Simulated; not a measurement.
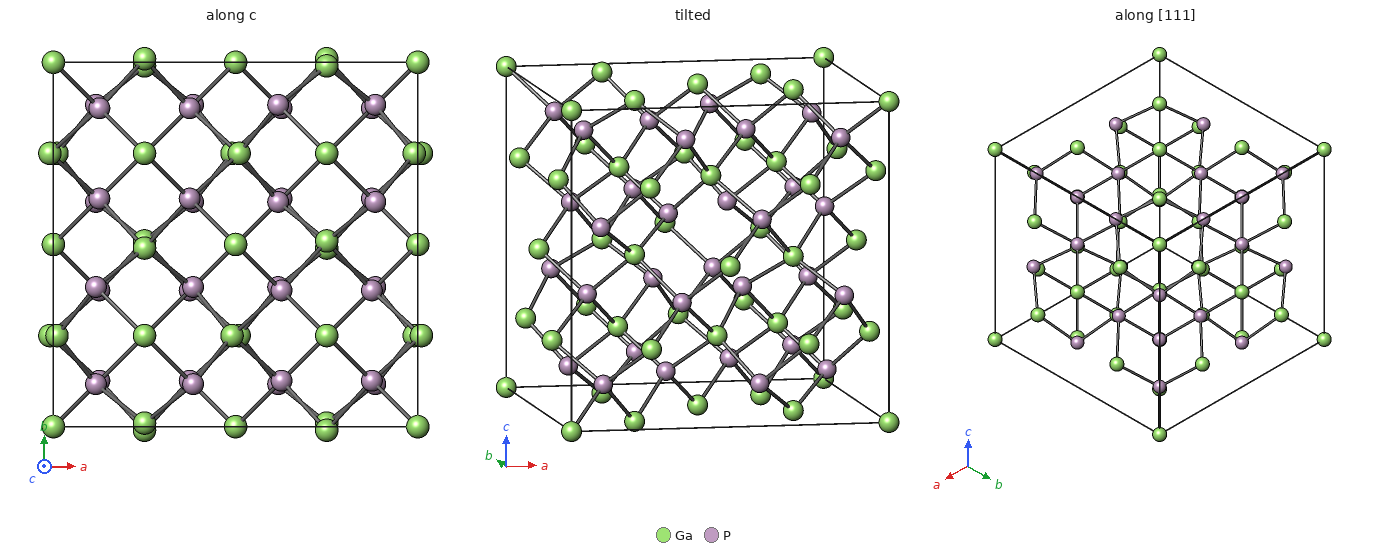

View along the c axis, slightly off an axis and along [111], drawn as a ball-and-stick model. The edges of the conventional unit cell are marked.

The composition is Ga7P8.

What are the neighbours of Ga?

Four P in a distorted tetrahedral arrangement.

What kind of network do the bonds form?

The bonds build a three-dimensional framework.

The cell started as a structure listed in the Materials Project, repeated into a supercell with a point defect put in. The atoms were relaxed in a fixed cell with DFT PBE, scalar-relativistic, plane waves, PAW.

Time and hardware: the PBE relaxation behind this (15 atoms in its input) needed 1.7 min on 4 threads of AMD EPYC (Zen 3), with a peak memory of 0.98 GiB. The host was shared with other jobs. The program was a development build.
